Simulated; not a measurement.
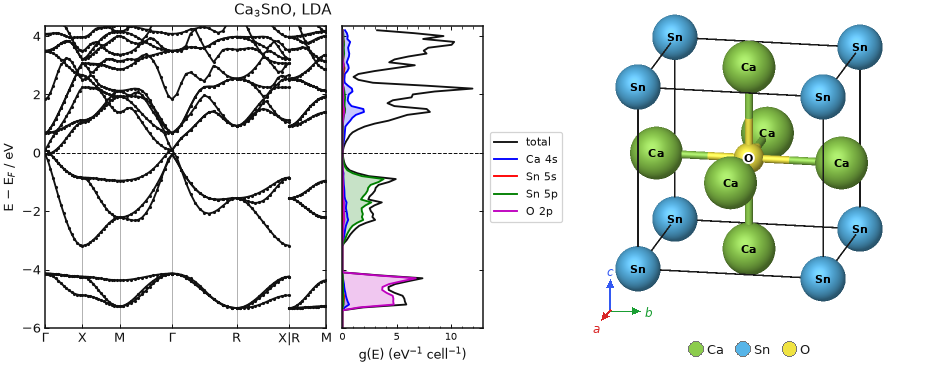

Band structure and density of states, beside the structure. Energies are counted from the Fermi level. The partial curves are projected on Löwdin-orthogonalised atomic shells; they sum to less than the total at higher energies, where shells without a projector contribute.

System: Ca₃SnO, space group Pm-3m, 5 atoms in the cell.

Level of theory: DFT LDA, scalar-relativistic, plane waves, PAW, no spin polarisation, 8×8×8 k mesh, Gaussian smearing of 0.1 eV.

> Metal, semiconductor or insulator?

A semimetal: bands cross the Fermi level along this path, but there are almost no states there.

> Which levels at M lie nearest to the Fermi level?

At M the nearest levels lie 0.95 eV below and 1.39 eV above the Fermi level.

> What is the density of states at the Fermi level?

The density of states at the Fermi level is about 0.076 per eV and cell (mean within 0.25 eV), or 0.015 per atom.

> On which lines of the path do bands cross the Fermi level?

Bands cross the Fermi level on Γ–X, M–Γ and Γ–R, and not on X–M, R–X and R–M.

Timing: a run of the LDA single point behind this (5 atoms in its input) took 66 s (wall time) on one thread of Intel Xeon Platinum 8488C (Sapphire Rapids). Launch command: `dft run input.yaml --threads 1 --pin off --max-ram 2560MiB --backend cpu --events-out ev --progress --plain --runs-dir out`. The host was shared, so the time is rough. The program was a development build.
